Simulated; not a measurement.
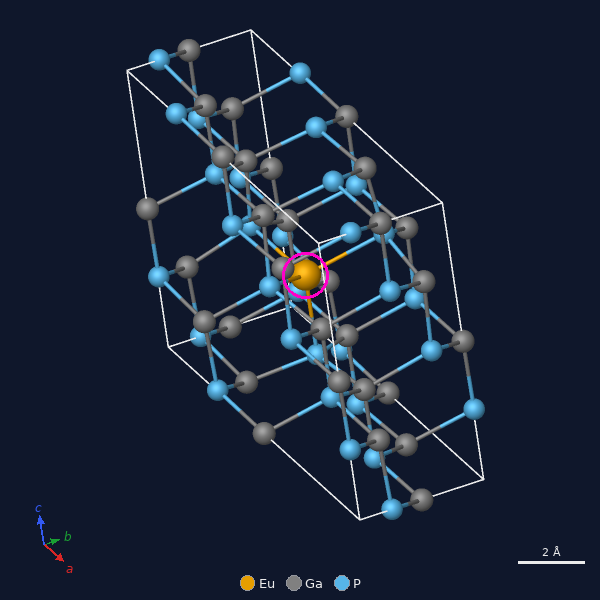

This ball-and-stick model is shown slightly off an axis. The wireframe shows the supercell. The host is GaP, in a cell of 32 sites, and the cell carries a charge of -1. A ring marks the defect's site.

**What kind of defect was put in?**

Europium on a gallium site (a substitutional impurity). It is bonded to four P in a tetrahedral arrangement at about 2.7 Å.

The atoms were relaxed in the host's cell with DFT PBE+U, scalar-relativistic, plane waves, PAW.

Run time: the PBE+U relaxation behind this took 5.5 min (wall time) on 8 threads of Intel Xeon at 2.5 GHz (Skylake/Cascade Lake). Shared machine; development build.
